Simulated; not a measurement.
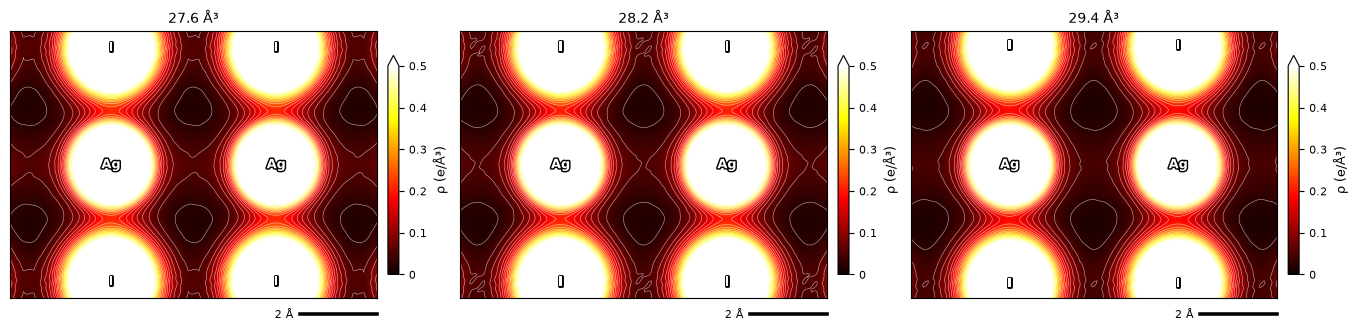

AgI. The valence pseudo-density of cells scaled evenly to different volumes (given per atom above each panel), on the (11̄0) plane of each (indices in the axes of the cell below), at one length scale and on one colour scale.

A structure from a database of computed crystals, not necessarily the ambient phase.

Computed with Kohn-Sham DFT of a periodic cell, HSE06, built-in PAW.

The largest cell:

```
I Ag
1.0
     0.00000    3.10493    3.10493
     3.10493    0.00000    3.10493
     3.10493    3.10493    0.00000
I Ag
1 1
Direct
  0.50000 0.50000 0.50000
  0.00000 0.00000 0.00000
```

| volume (Å³/atom) | Ag–I contact in the plane (Å) | ρ at its midpoint (e/Å³) | pressure (GPa) | gap on the mesh (eV) | 
| --- | --- | --- | --- | --- |
| 27.59 | 3.022 | 0.226 | 2.5 | 1.70 | 
| 28.17 | 3.043 | 0.219 | 1.6 | 1.76 | 
| 28.76 | 3.064 | ? | ? | ? | 
| 29.35 | 3.084 | 0.203 | 0.0 | 1.88 | 
| 29.93 | 3.105 | 0.197 | −0.6 | 1.94 | 

**What values belong in the row with question marks?**

Over the known rows ln ρ falls by 1.69 per Å of Ag–I distance (a least-squares line), which gives 0.211 e/Å³ at 3.064 Å; the calculation gives 0.210 e/Å³. For the pressure, a straight line in volume between the neighbouring rows gives 0.8 GPa; the calculation gives 0.8. For the gap on the mesh, a straight line in volume between the neighbouring rows gives 1.82 eV; the calculation gives 1.82.

Timing: 5 timed runs behind this (HSE06 single point; inputs of 2 atoms) needed 22 to 44 s of wall time each (median 36 s), on one NVIDIA H100 GPU, with 2 threads of AMD EPYC 7R13 (Zen 3). The hosts were shared with other jobs. The program was a development build.
